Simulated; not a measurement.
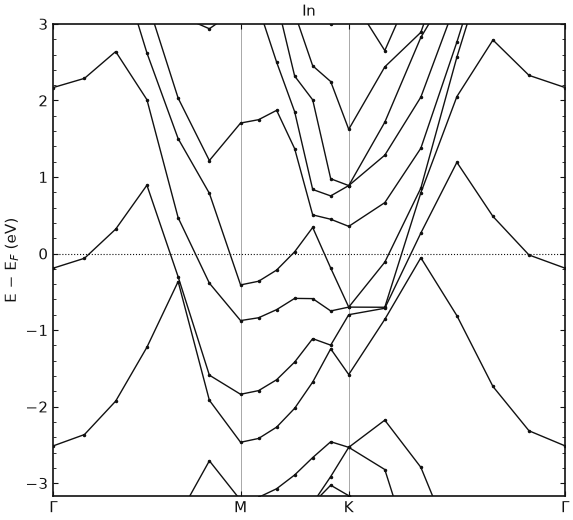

Band structure. Energies are counted from the Fermi level. The path has few k points, so lines between them are rough.

Structure: a slab of In, 4 atoms in the cell, the (0 0 1) slab of In, cut from the database cell, not relaxed.

Level of theory: PBE, all-electron LAPW, no spin polarisation, no spin-orbit coupling, 9×9×1 k mesh in the self-consistent step, Fermi-Dirac smearing of 0.05 eV.

Metal, semiconductor or insulator?

A metal: bands cross the Fermi level along this path.

Which levels at K lie nearest to the Fermi level?

At K the nearest levels lie 0.70 eV below and 0.35 eV above the Fermi level.

Spin-orbit coupling is left out, which matters for In. The k mesh is thin for a metal, so its Fermi level is uncertain. Bands are joined in order of energy, so crossings between the computed points show as kinks or gaps.

Timing: the run behind this (4 atoms in its input) took 11 s on 4 threads of Arm Neoverse V1, with a peak memory of 0.45 GiB. The host was shared, so the time is rough. The program was a development build.
